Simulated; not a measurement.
# Run report: Al16In15Sb32Mo, single-point calculation (part 2 of 2)

The same run, continued: Al16In15Sb32Mo (defect cell, 64 atoms in the cell); DFT PBE, scalar-relativistic, plane waves, PAW, spin-polarised; cutoff 420 eV, 1×1×1 k-mesh, Gaussian smearing of 0.05 eV, collinear spins. The structure derives from a Materials Project entry.

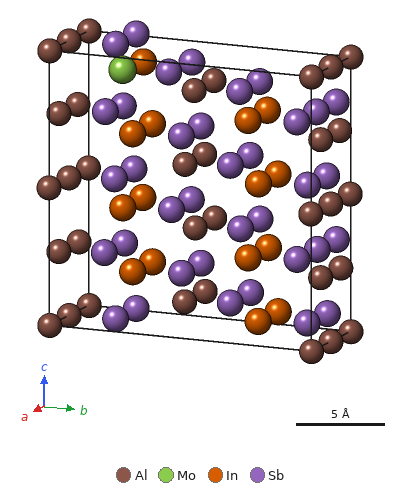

*The input geometry (spheres-only view of the cell of the calculation, seen slightly off an axis).*

### Log, continued
```
SCF iter   1: F=—  HF=-305023.287530 eV  |F-HF|=—  |Δ(HF+E_count)|=         —  Δρ=5.97e-7 (↑4.46e-7 ↓5.97e-7)  dr2=4.45e-8  dr2_m=8.72e-10  M=2.012 μB ∫|m|=2.523 μB  β_m=0.30  ethr=2.82e-7  ⟨swp⟩=4.0  Hψ=5262  notcnv=0
eigensolver tolerance schedule: the retry pair's looser diagonalisation over-reported the residual by 46726.05 of it (diagonalisation noise at an unbounded share of the residual, at the tolerance the schedule requests for it); recorded, not acted on — ethr = c·dr2/N_el stays at c = 1.0e-1
preconditioner: auto → Kerker (q_TF=auto, 2.287 Å⁻¹)  [metal: Δε(μ)=0.001 eV  Ē_g=9.275 eV  σ=0.050 eV  W_gap=0.02  n_scr=430 (ndim 8)  ℏωp=16.3 eV  f_vac=0.067  D(μ)=22.95/eV (n_scr^D=98)]
spin=Collinear: Kerker preconditioning applied to the charge; magnetization (m = ρ↑ − ρ↓) channel mixes plain (no charge-response kernel on spin).
SCF iter   2: F=—  HF=-305023.287956 eV  |F-HF|=—  |Δ(HF+E_count)|=   4.27e-4  Δρ=4.77e-7 (↑2.10e-7 ↓4.77e-7)  dr2=3.18e-8  dr2_m=6.95e-10  M=2.012 μB ∫|m|=2.523 μB  β_m=0.26  ethr=6.04e-12  ⟨swp⟩=8.5  Hψ=3557  notcnv=0
SCF iter   3: F=-305023.287956 eV  HF=-305023.287956 eV  |F-HF|=8.15e-9  |Δ(HF+E_count)|=  6.40e-10  Δρ=2.89e-7 (↑1.63e-7 ↓2.89e-7)  dr2=1.45e-8  dr2_m=3.70e-10  M=2.012 μB ∫|m|=2.523 μB  ethr=4.31e-12  ⟨swp⟩=1.0  Hψ=1628  notcnv=0
SCF 1 converged in 3 iterations: F = -305023.287956 eV  dr2 = 1.45e-8
  greatest PAW one-centre occupation: 0.999 electrons in one spin orbital (limit 2), on the Mo atom at site 16 (counted from 0), in its partial waves of l = 0
NSCF: frozen V_eff on 1 k-points
SCF converged after 3 iterations
Magnetization: 2.0118 μB (369.5059 up, 367.4941 down)
Absolute magnetization: 2.5367 μB (∫|ρ↑−ρ↓|, with the PAW one-centre terms)
Spin contamination: 0.2586 ħ² per cell (⟨S²⟩ above its minimum at these occupations)
Per-site moments (μB) at R_I (Å): [(0.012320755249917612, 1.1311316634714756), (0.010704163863975096, 1.1312521015418855), (0.013742851610108582, 1.1278627754994421), (0.011044626745505647, 1.1005850198220555), (0.0018495937342018745, 1.101785142584812), (0.010684127148734028, 1.1047266670506304), (0.0029697716751656235, 1.1029185241129067), (0.0013933195730248939, 1.0980378402886062), (0.0020163224376068857, 1.1023823064143288), (0.0020409888489979298, 1.0987607588764263), (0.0034744957011423236, 1.1047886161739695), (0.002041901023070896, 1.0977265960655034), (0.0015779986073215567, 1.102390982493847), (0.0017036937790074601, 1.0994856189856712), (0.01360991120412874, 1.1068987862023505), (0.002261006964993258, 1.1002339354860389), (1.2017342022045991, 1.0863831084390285), (0.022026772106688568, 1.1642311261342995), (0.013847290417057352, 1.1702862709728612), (-0.0005139977497097472, 1.1609120111348135), (0.011617729421952409, 1.1718278108402933), (0.0024127882806513536, 1.1608967711907168), (0.0006128977182186493, 1.1766993303189375), (0.000513005346021235, 1.1615234878694838), (0.00046036660927616563, 1.1670993003517678), (-0.00013200383746367995, 1.1644580612301472), (0.011753302692731164, 1.1730522298924615), (0.0008398308233306935, 1.1672992199210737), (0.011071254512060077, 1.170921449255266), (0.0010936942291851807, 1.1619968847636708), (0.00031922109709781076, 1.1614399329800549), (-0.00016318735518955569, 1.1596572324015315), (-0.0012523901300509233, 1.1005850198220555), (-0.0006599185387633998, 1.1047266670506304), (-5.9117292998850285e-6, 1.0980378402886062), (0.0316279772116267, 1.101785142584812), (-0.00012850008524583397, 1.0987607588764263), (-0.01701428797199763, 1.0885940568544488), (0.00030728341713034973, 1.0977265960655034), (-0.0023358030867925116, 1.1023823064143288), (-0.00048092035245066395, 1.0994856189856712), (-0.0007406231248875689, 1.1029185241129067), (-0.0003211988324433602, 1.1068987862023505), (0.004267434982289666, 1.102390982493847), (0.00028710428897411227, 1.1002339354860389), (-0.0018554326010849405, 1.1047886161739695), (-0.024346278759661274, 1.0863831084390285), (-0.023250531597328157, 1.0872752938380204), (-0.01654308732053193, 1.1195958575558915), (0.010759672026194166, 1.1298707099093739), (0.0017751810820025964, 1.1298443306845813), (-0.0005880394029147434, 1.1312521015418855), (0.0008623229571985977, 1.1304900497969597), (0.0020567490030745927, 1.1305737820301616), (0.0012855074709262084, 1.1308074176184353), (0.0012903761786871876, 1.1287579490693531), (0.0005908092232183863, 1.130111166342792), (-0.0001527733615328762, 1.132895953264798), (0.0025964242021688667, 1.1303396650339785), (-0.00011441008949807408, 1.1344005104279773), (0.0012237767418733937, 1.1326862545825835), (0.0009611792736562917, 1.1337938386705402), (-0.0006736414207283915, 1.1325566965220293), (-0.0010102480934102126, 1.1356691144630138)]
Free energy (F): -305023.287956 eV
Harris-Foulkes:  -305023.287956 eV  (|F-HF|=8.15e-9)
Internal energy: -305023.259274 eV  (E = F + TS)
E sigma→0 (E₀):  -305023.273615 eV
Entropy (-TS):   -0.028682 eV (-0.448 meV/atom)
Fermi energy:    6.608279 eV
--- Per-component energies (eV) ---
  E_band       = -7992.865525
  E_kinetic    = 11061.637019
  E_local      = -87088.054549  (includes V_loc(G=0)·N_el)
  E_nonlocal   = 17442.169460
  E_hartree    = 38243.355787
  E_xc         = -8447.413251
  E_vxc        = -5221.595049  (∫ρ·V_xc dr)
  E_paw        = -219466.663851  (= ΣΔE_a)
  E_vpaw       = -20673.738334  (= ΣTr[D̂ρ^β])
  E_aug_tail   = 0.000345  (compensation charges beyond the density's cutoff)
  E_ewald      = -56768.290235
  E_smearing   = -0.028682  (= −TS)
  E_closure    = -0.000000  (closes the sum)
  Σ components = -305023.287956   (vs F -305023.287956, Δ=0.00e0)
--- Forces (eV/Å), atoms counted from 1 ---
  atom   1  Al     0.00927264     0.01069864     0.02099794
  atom   2  Al     0.00256550    -0.01037959     0.01511449
  atom   3  Al     0.00906075    -0.00323178     0.03365374
  atom   4  Al     0.01444361    -0.02409216    -0.02158621
  atom   5  Al    -0.00482930     0.00322338     0.02109711
  atom   6  Al     0.02413960     0.01131889    -0.01711029
  atom   7  Al     0.00872253    -0.00315967     0.00135794
  atom   8  Al     0.02699827    -0.01265195    -0.00074733
  atom   9  Al     0.00923836    -0.00485609     0.00883142
  atom  10  Al     0.01263850    -0.01402907    -0.00317654
  atom  11  Al     0.00187958    -0.00268950    -0.00193073
  atom  12  Al    -0.00194980     0.00547732    -0.00839803
  atom  13  Al     0.00038097     0.00478186     0.01317681
  atom  14  Al     0.00150752    -0.00145057     0.00350955
  atom  15  Al    -0.02408713     0.01251348    -0.01379609
  atom  16  Al    -0.01639952     0.01264389     0.00391575
  atom  17  Mo     0.03139922    -0.02543759    -0.02562249
  atom  18  In    -0.00978058    -0.00051516     0.01242384
  atom  19  In     0.00347166    -0.01838309    -0.00061412
  atom  20  In    -0.01498307     0.00171199     0.02501366
  atom  21  In     0.00780106    -0.00424601     0.01508370
  atom  22  In    -0.01552672     0.00432354     0.00261107
  atom  23  In    -0.00924640     0.00678194    -0.00638110
  atom  24  In    -0.00478411    -0.00502488    -0.00267007
  atom  25  In    -0.00327899    -0.00331605     0.00838637
  atom  26  In    -0.01089047     0.00913597    -0.01291260
  atom  27  In    -0.00602705     0.01462415     0.01759419
  atom  28  In    -0.00568824     0.00189388     0.00383436
  atom  29  In     0.00195651    -0.01493748     0.02541937
  atom  30  In    -0.01274727     0.00563486    -0.01376396
  atom  31  In    -0.01004311     0.00661510     0.00609637
  atom  32  In    -0.00307820     0.00495112    -0.01430141
  atom  33  Sb     0.00147202    -0.01900706    -0.00809822
  atom  34  Sb     0.01837602     0.00738487    -0.01448597
  atom  35  Sb    -0.00581325     0.00403915    -0.00305422
  atom  36  Sb     0.00561692     0.00610261    -0.01530124
  atom  37  Sb     0.00014063     0.00297231    -0.00906409
  atom  38  Sb    -0.01265252     0.01096477    -0.01677367
  atom  39  Sb     0.00434920    -0.00290334     0.01533524
  atom  40  Sb     0.01571558    -0.00938293     0.00129310
  atom  41  Sb     0.01336649    -0.00612691    -0.00629830
  atom  42  Sb     0.00862811    -0.00282062     0.00737168
  atom  43  Sb    -0.01378160    -0.00933433    -0.01621590
  atom  44  Sb     0.02403677    -0.00379201     0.00622914
  atom  45  Sb     0.00769302     0.01051688    -0.01270265
  atom  46  Sb    -0.00505571    -0.00546792     0.01729622
  atom  47  Sb    -0.03534024     0.02372932     0.01941234
  atom  48  Sb    -0.02828689     0.01646604     0.02228054
  atom  49  Sb     0.00977157    -0.00749379     0.04827600
  atom  50  Sb     0.02487574    -0.01372474     0.01246484
  atom  51  Sb    -0.02105678     0.01650628     0.00781377
  atom  52  Sb     0.00187621     0.01663840    -0.02983561
  atom  53  Sb    -0.01574667     0.01177234     0.00659147
  atom  54  Sb    -0.00740167    -0.00865121    -0.02341537
  atom  55  Sb    -0.00414030    -0.00475292     0.00266171
  atom  56  Sb    -0.00485540     0.00393016     0.00032732
  atom  57  Sb     0.00052471     0.00611823    -0.00091893
  atom  58  Sb     0.01396134    -0.00726656    -0.00625668
  atom  59  Sb     0.00890307    -0.00708758    -0.00391246
  atom  60  Sb    -0.00731928    -0.02230807    -0.01497718
  atom  61  Sb     0.00228599    -0.00074453    -0.02200316
  atom  62  Sb     0.00598732     0.02112740    -0.00811228
  atom  63  Sb     0.00507333     0.00151996    -0.03382662
  atom  64  Sb    -0.02335829     0.00315952    -0.01716968
  max |Σ_I F_I| component: 3.78e-5 eV/Å
--- Band table (eV) ---
  k-point 0 ↑: bands = ["-54.7044", "-28.9433", "-28.8838", "-28.8529", "-22.1877", "-22.1825", "-22.1628", "-22.1566", "-22.1557", "-22.1467", ... 182 levels left out ..., "-8.0988", "-8.0976", "-8.0968", "-8.0927", "-8.0879", "-8.0856", "-8.0847", "-8.0788", "-8.0724", "-8.0720", "-8.0679", "-8.0640", "-8.0626", "-8.0595", "-8.0556", "-8.0548", "-8.0517", "-8.0492", "-8.0476", "-8.0461", "-8.0450", "-8.0414", "-8.0413", "-8.0375", "-8.0373", "-8.0356", "-8.0332", "-8.0320", "-8.0286",
      "-8.0255", "-8.0217", "-8.0187", "-8.0132", "-8.0084", "-8.0082", "-7.9999", "-7.9969", "-7.9941", "-7.9902", "-7.9886", "-7.9865", "-7.9803", "-7.9775", "-7.9745", "-7.9737", "-7.9694", "-7.9579", "-4.0929", "-3.6517", "-3.6454", "-3.6341", "-3.5321", "-3.2662", "-3.2588", "-3.1135", "-3.1007", "-2.9323", "-2.9131", "-2.8777", "-2.8432", "-2.8389", "-2.8115", "-2.8067", "-2.7959", "-2.7773", "-2.7582", "-2.7066", "-2.5817", "-2.5360",
      "-2.5183", "-2.5047", "-2.4935", "-2.4501", "-2.4409", "-2.3799", "-2.3680", "-2.3071", "-2.3033", "-2.2970", "0.7664", "0.9052", "0.9304", "0.9366", "0.9457", "0.9518", "0.9686", "0.9974", "1.0226", "1.0374", "1.0441", "1.0660", "1.1281", "1.1419", "1.1433", "1.1471", "1.1708", "1.2803", "1.3676", "1.3885", "1.5715", "1.6532", "1.7822", "1.9028", "2.2259", "2.4093", "2.5370", "2.9049", "3.0177", "3.0853",
      "3.3093", "3.3361", "3.4524", "3.4979", "3.5111", "3.5326", "3.6622", "3.6660", "3.7405", "3.7518", "3.7884", "3.8499", "3.8725", "3.8867", "3.9093", "3.9412", "3.9582", "3.9829", "3.9911", "4.0188", "4.0413", "4.1507", "4.1726", "4.2269", "4.2494", "4.2608", "4.2923", "4.3459", "4.3652", "4.4119", "4.4408", "4.5154", "4.5533", "4.5632", "4.6139", "4.6318", "4.6597", "4.7109", "4.7218", "4.7356",
      "4.8090", "4.8250", "4.8351", "4.8721", "5.0065", "5.0536", "5.1044", "5.1364", "5.2542", "5.2639", "5.2754", "5.2942", "5.3423", "5.3774", "5.3974", "5.4427", "5.4493", "5.5534", "5.5766", "5.6932", "5.7228", "5.7311", "5.8840", "5.9618", "6.0203", "6.1624", "6.2364", "6.3262", "6.6078", "6.7369", "7.0375", "7.1275", "7.2651", "7.3150", "7.5408", "7.6293", "7.6508", "7.6584", "7.6672", "7.7158",
      "7.7804", "7.8001", "7.8073", "7.8147", "7.8221", "7.8613", "7.8881", "8.0668", "8.0817", "8.0874", "8.1043"]
  k-point 0 ↓: bands = ["-53.8258", "-27.9318", "-27.9225", "-27.8974", "-22.1933", "-22.1886", "-22.1682", "-22.1629", "-22.1626", "-22.1534", ... 182 levels left out ..., "-8.0974", "-8.0960", "-8.0952", "-8.0907", "-8.0878", "-8.0845", "-8.0841", "-8.0783", "-8.0725", "-8.0682", "-8.0667", "-8.0641", "-8.0593", "-8.0585", "-8.0552", "-8.0546", "-8.0516", "-8.0473", "-8.0459", "-8.0456", "-8.0447", "-8.0411", "-8.0409", "-8.0372", "-8.0352", "-8.0333", "-8.0331", "-8.0316", "-8.0284",
      "-8.0252", "-8.0213", "-8.0185", "-8.0130", "-8.0083", "-8.0081", "-7.9992", "-7.9965", "-7.9939", "-7.9900", "-7.9885", "-7.9862", "-7.9794", "-7.9771", "-7.9742", "-7.9734", "-7.9691", "-7.9574", "-4.0876", "-3.6459", "-3.6419", "-3.6308", "-3.5255", "-3.2621", "-3.2563", "-3.1071", "-3.0977", "-2.9332", "-2.9096", "-2.8752", "-2.8420", "-2.8321", "-2.8107", "-2.8043", "-2.7943", "-2.7757", "-2.7532", "-2.7036", "-2.5823", "-2.5374",
      "-2.5145", "-2.5040", "-2.4852", "-2.4507", "-2.4343", "-2.3790", "-2.3675", "-2.3061", "-2.3009", "-2.2967", "0.7778", "0.9270", "0.9403", "0.9444", "0.9527", "0.9575", "0.9721", "1.0017", "1.0302", "1.0473", "1.0523", "1.0770", "1.1375", "1.1493", "1.1531", "1.1574", "1.1795", "1.2909", "1.3774", "1.3990", "1.5849", "1.6637", "1.8018", "1.9158", "2.2596", "2.4300", "2.5526", "2.9387", "3.0439", "3.1032",
      "3.3554", "3.3940", "3.4607", "3.5165", "3.5403", "3.5641", "3.6887", "3.7104", "3.7672", "3.7746", "3.8157", "3.8737", "3.8866", "3.8969", "3.9297", "3.9744", "3.9790", "4.0103", "4.0193", "4.0462", "4.0528", "4.1645", "4.2355", "4.2461", "4.2645", "4.2711", "4.3058", "4.4124", "4.4387", "4.4801", "4.4997", "4.5293", "4.5597", "4.5860", "4.6588", "4.6876", "4.7070", "4.7175", "4.7469", "4.7625",
      "4.8271", "4.8555", "4.8877", "4.9175", "5.0665", "5.1500", "5.1589", "5.2231", "5.2581", "5.2750", "5.2798", "5.3160", "5.3635", "5.4056", "5.4342", "5.4591", "5.5025", "5.6335", "5.6450", "5.7249", "5.7386", "5.7419", "5.9477", "6.0541", "6.2510", "6.3360", "6.6092", "6.7008", "6.8344", "6.8756", "7.0819", "7.1400", "7.3827", "7.4968", "7.6381", "7.6582", "7.6638", "7.6818", "7.6842", "7.7742",
      "7.8148", "7.8168", "7.8300", "7.8443", "7.8663", "7.9053", "7.9882", "8.0724", "8.0919", "8.1123", "8.1192"]
--- Löwdin populations: 64 sites ---
  site symbol       q [e]    m [muB]
     0     Al      2.9502     0.0278
     1     Al      2.9490     0.0254
     2     Al      2.9412     0.0303
     3     Al      2.9371     0.0279
     4     Al      2.9287     0.0025
     5     Al      2.9370     0.0269
     6     Al      2.9292     0.0062
     7     Al      2.9238     0.0022
     8     Al      2.9294     0.0047
     9     Al      2.9250     0.0036
    10     Al      2.9308     0.0076
    11     Al      2.9256     0.0032
    12     Al      2.9286     0.0027
    13     Al      2.9267     0.0031
    14     Al      2.9377     0.0323
    15     Al      2.9263     0.0037
    16     Mo     13.8938     1.7060
    17     In     13.0744     0.0578
    18     In     13.0133     0.0393
    19     In     12.9989    -0.0005
    20     In     13.0076     0.0336
    21     In     13.0068     0.0046
    22     In     13.0077     0.0068
    23     In     13.0052     0.0014
    24     In     13.0107    -0.0014
    25     In     13.0012    -0.0002
    26     In     13.0290     0.0330
    27     In     13.0049     0.0025
    28     In     13.0246     0.0318
    29     In     13.0087     0.0024
    30     In     13.0082     0.0007
    31     In     13.0044    -0.0002
    32     Sb     14.9751    -0.0038
    33     Sb     14.9748    -0.0015
    34     Sb     14.9821     0.0005
    35     Sb     14.9584     0.0807
    36     Sb     14.9808    -0.0009
    37     Sb     14.9750    -0.0543
    38     Sb     14.9805     0.0002
    39     Sb     14.9671    -0.0063
    40     Sb     14.9805    -0.0015
    41     Sb     14.9657    -0.0024
    42     Sb     14.9727    -0.0016
    43     Sb     14.9629     0.0131
    44     Sb     14.9798     0.0001
    45     Sb     14.9571    -0.0018
    46     Sb     14.9164    -0.0727
    47     Sb     14.9165    -0.0711
    48     Sb     15.0338    -0.0507
    49     Sb     14.9924     0.0234
    50     Sb     15.0017     0.0036
    51     Sb     14.9954    -0.0013
    52     Sb     14.9984     0.0020
    53     Sb     14.9981     0.0024
    54     Sb     15.0012     0.0019
    55     Sb     15.0040     0.0014
    56     Sb     15.0032    -0.0001
    57     Sb     14.9951    -0.0020
    58     Sb     15.0026     0.0049
    59     Sb     14.9999    -0.0022
    60     Sb     14.9964     0.0018
    61     Sb     15.0027    -0.0001
    62     Sb     14.9921    -0.0028
    63     Sb     14.9833    -0.0040
  spilling = 0.002074 (of n_electrons = 737.000000)
--- Band densities, each state counted as filled ---
  window                                       electrons  max residual (eV)  cut levels
  e_range: [-0.25, 0.25]             2.000000 + 3.000000             2.8e-6           0
  e_range: [-1.2, 0]               14.000000 + 13.000000             4.9e-6           0
  e_range: [0, 1.2]                14.000000 + 13.000000             2.8e-6           0
  e_range: [-3.73, -3.48]            3.000000 + 3.000000             2.0e-6           0
```

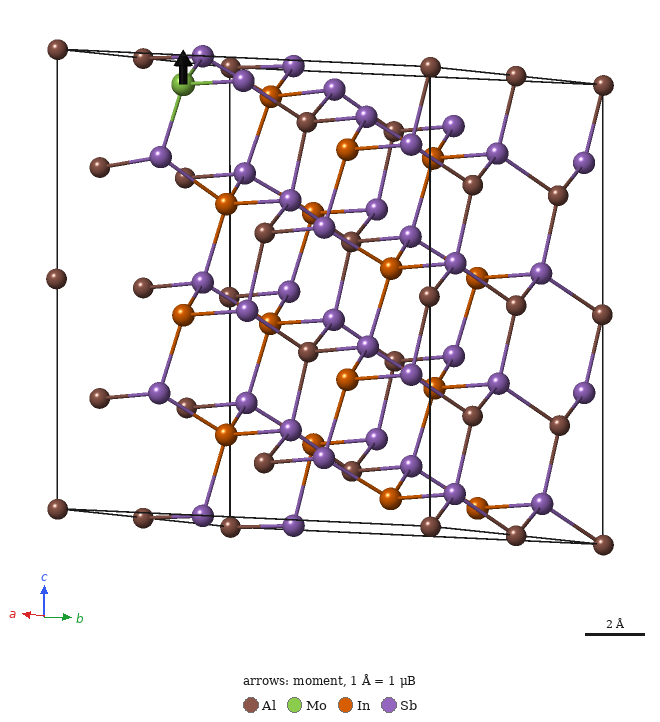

*Magnetic moments of the sites as black arrows (ball-and-stick view of the cell of the calculation, seen at an oblique angle); small moments hardly show. The run is collinear, so the axis drawn is arbitrary.*

Site moments: Mo17 (1.20 μB). They are counted near the atoms and needn't add up to the moment of the cell. Atoms are counted from 1 in the order of the input.

Time and hardware: the run behind this (64 atoms in its input, 3 SCF iterations) took 70 s of wall time on 8 threads of Arm Neoverse V1, with a peak memory of 7.4 GiB. Launch command: `dft run input.yaml --threads 8 --pin off --max-ram 16384MiB --backend cpu --events-out ev --progress --plain --runs-dir out`. The host was shared, and the program was a development build.
